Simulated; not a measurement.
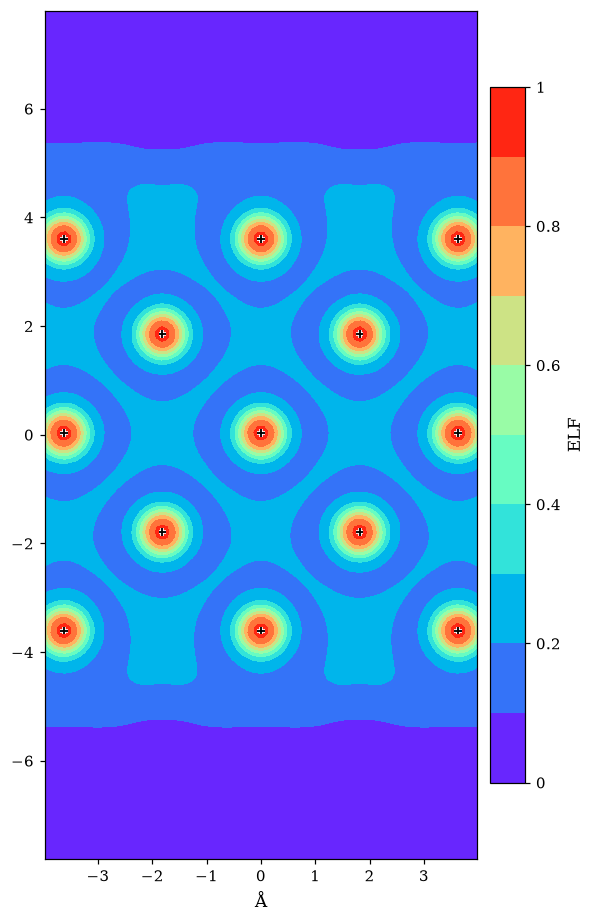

The electron localisation function on a plane through atoms (crosses mark nuclei in the plane).

All numbers below come from an electronic-structure code, DFT PBE, scalar-relativistic, plane waves, PAW.

Candidates:
A. BaTiO$_{3}$, a = 3.92 Å, b = 6.05 Å, c = 6.21 Å, α = 90.00°, β = 90.00°, γ = 90.00°. Space group Amm2; changed on purpose from its base cell (volume × 1.10, shape and atoms relaxed); computed pressure about −5 GPa in this cell; computed without spin polarisation.
B. Ti$_{2}$AlC, a = 3.07 Å, b = 3.07 Å, c = 13.74 Å, α = 90.00°, β = 90.00°, γ = 120.00°. Space group P6₃/mmc; a cell that goes back to a database of computed crystals (as listed there, or changed since), not necessarily the ambient phase; computed without spin polarisation.
C. Cu (slab), a = 5.13 Å, b = 5.13 Å, c = 24.26 Å, α = 90.00°, β = 90.00°, γ = 90.00°. Computed without spin polarisation.

Which candidate gave the map?

Answer. Candidate C: Cu on the (110) plane of the calculation cell, a cut from vacuum to vacuum, which holds Cu. Cu–Cu (2.52 Å): the ELF is about 0.20 at the midpoint (no shared electron pair shows on this line). Cu–Cu (2.57 Å): the ELF is about 0.20 at the midpoint: no shared electron pair shows on this line.

Wall-clock times: PBE cell relaxation (8 atoms), 15 s on 4 threads of Intel Xeon 6975P-C (Granite Rapids); PBE fixed-volume relaxation (5 atoms), 66 s on 2 threads of Intel Xeon 6975P-C (Granite Rapids); PBE relaxation (20 atoms), 2.8 min on 4 threads of Intel Xeon Platinum 8259CL (Skylake/Cascade Lake). Each time covers all that its run computed. The hosts were shared, so the times are rough. The program was a development build.
